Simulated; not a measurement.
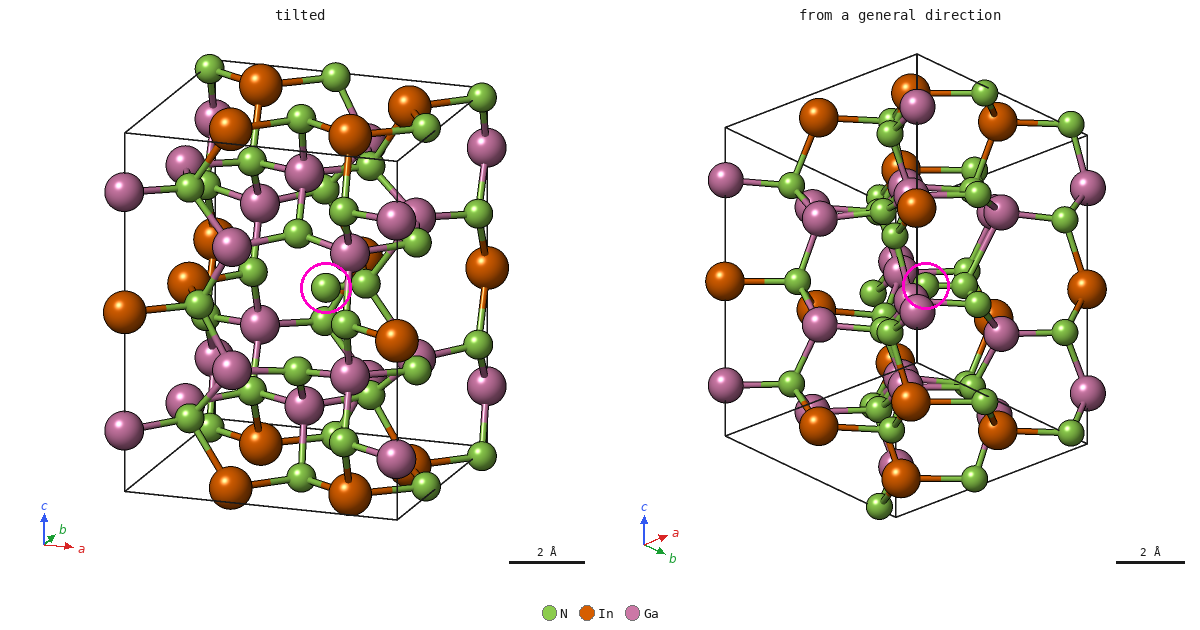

An orthographic ball-and-stick view of the structure, slightly off an axis and from a general direction. Thin lines show the supercell, with boundary atoms drawn in all their periodic places. The host is InGa2N3, in a cell of 48 sites, and the cell is neutral. A ring marks the defect's site.

**Identify the point defect.**

Nitrogen on an indium site (an antisite). It is bonded to one N at about 1.2 Å.

The atoms were relaxed in the host's cell with DFT PBE, scalar-relativistic, plane waves, PAW.

Timing: the PBE relaxation behind this (48 atoms in its input) took 4.5 min of wall time on 4 threads of Arm Neoverse V2, with a peak memory of 1.9 GiB. The machine was shared, and the program was a development build.
